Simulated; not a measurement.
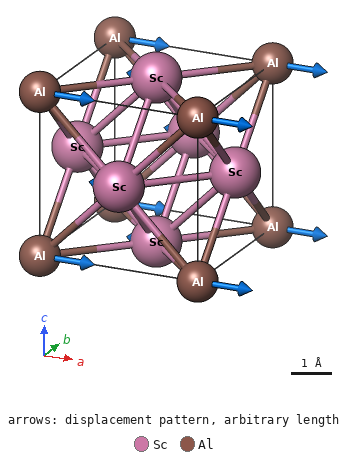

One vibrational mode of a crystal of Sc3Al at the zone centre. Displacements are drawn as blue arrows; their common scale and sign are arbitrary. Style: ball-and-stick. Shown: the cell of the calculation, from a free direction.

Method: DFT r2SCAN, scalar-relativistic, plane waves, PAW. Settings: plane-wave cutoff 500 eV; k-point mesh 12 × 12 × 12; occupations gaussian; smearing width 0.15 eV; no spin polarisation.

Give the symmetry, activity and frequency of this mode.

Answer. This is the T₁u mode (triply degenerate; one member of the set is drawn) at 228 cm⁻¹, optical level 2 of 3, counted from below, infrared-active by symmetry. All motion is along a; the kinetic energy is shared as Al 79 %, Sc 21 %. In this calculation the crystal has no gap, so free carriers would screen its infrared response.

The r2SCAN phonon run behind this took 2.4 min of wall time on 2 threads of Arm Neoverse V2, with a peak memory of 1.6 GiB. The host was shared with other jobs. The program was a development build.
